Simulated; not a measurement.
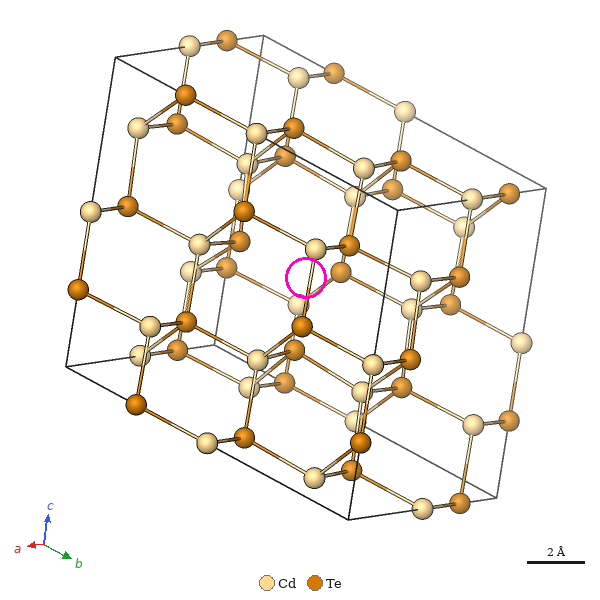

We look at a ball-and-stick model of the crystal from a general direction. The supercell is drawn as a box. The host is CdTe, in a cell of 32 sites, and the cell is neutral. A ring marks the defect's site.

Question: What imperfection does the supercell contain?

Answer: A cadmium vacancy. Around the empty site lie four Te at about 2.7 Å.

Run with an electronic-structure code, DFT PBE, scalar-relativistic, plane waves, PAW and these settings: plane-wave cutoff 420 eV, the zone sampled with 2×2×2 points, Gaussian smearing of 0.01 eV, collinear spins.

Question: Does the defective cell carry a moment?

Answer: Yes, a net moment of 2.0 μB per cell in this solution, though bands are partly filled on the k-mesh, so it needn't be a moment of the defect.

The atoms were relaxed in the host's cell with the program, DFT PBE, scalar-relativistic, plane waves, PAW.

Timing: the PBE relaxation behind this (31 atoms in its input) took 9.4 min of wall time on 4 threads of virtual AMD Turin (Zen 5), with a peak memory of 7.1 GiB. The machine was shared, and the program was a development build.
